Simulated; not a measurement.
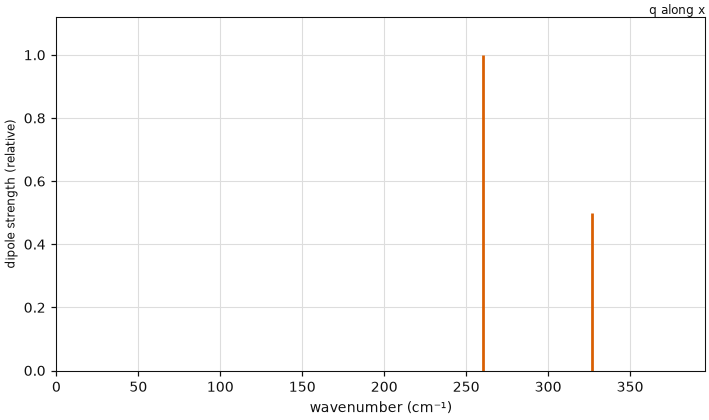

The plot gives the computed polar optical modes, transverse and longitudinal, approaching the zone centre along x. The spectrum is scaled to its strongest line.

How it was computed, with an electronic-structure code: optical phonons of an insulator on the approach to the zone centre along x, y and z with the field of polar modes, imaginary frequencies are negative; plane waves with PAW datasets. Level: PBE, no spin polarisation.

### For which of these solids was it computed?
A. ZnS, F-43m (No. 216), 20.2 Å³/atom
B. BN, F-43m (No. 216), 6.1 Å³/atom
C. HfO₂, Fm-3m (No. 225), 11.3 Å³/atom

A, ZnS: strongest line at 260.1, highest clear line at 326.6 cm⁻¹. The others give: BN, strongest line at 1001.5, highest clear line at 1238.2 cm⁻¹; HfO₂, strongest line at 195.1, highest clear line at 589.5 cm⁻¹.

Time and hardware: 3 timed runs behind this (PBE phonon) took 13 to 32 s of wall time each, on one thread of various AMD EPYC and Intel Xeon processors. The hosts were shared, and the program was a development build.
